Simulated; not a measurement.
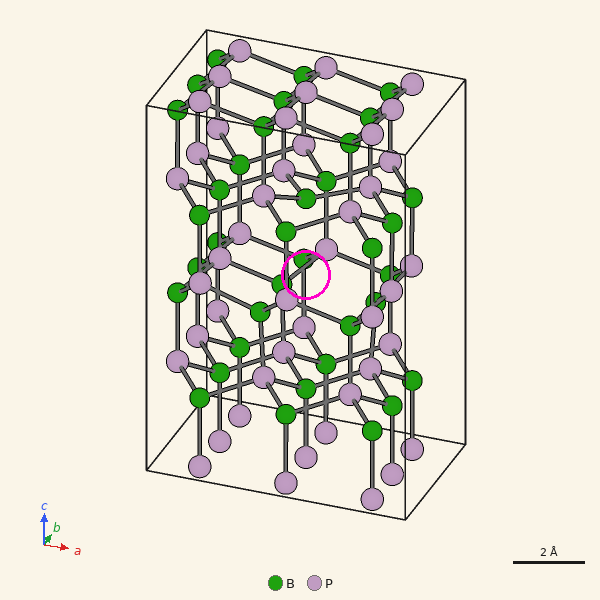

The figure gives a ball-and-stick picture of the atoms, viewed slightly off an axis. Thin lines show the supercell, with boundary atoms drawn in all their periodic places. The host is BP, in a cell of 72 sites, and the cell carries a charge of +2. A ring marks the defect's site.

> Which defect is modelled here, and what are its neighbours?

A phosphorus vacancy. Around the empty site lie four B at about 2.1 to 2.2 Å.

Electronic-structure method: DFT PBE, scalar-relativistic, plane waves, PAW. Parameters: E_cut = 420 eV, a 1×1×1 k-point grid, Gaussian smearing of 0.01 eV, collinear spins.

> Does the calculation give a net moment?

Yes, a net moment of 1.0 μB per cell in this solution.

The atoms were relaxed in the host's cell with the program, DFT PBE, scalar-relativistic, plane waves, PAW.

Run time: a run of the PBE relaxation behind this (71 atoms in its input) needed 20 s on 4 threads of Arm Neoverse V2, with a peak memory of 1.3 GiB. The machine was shared with other jobs. The program was a development build.
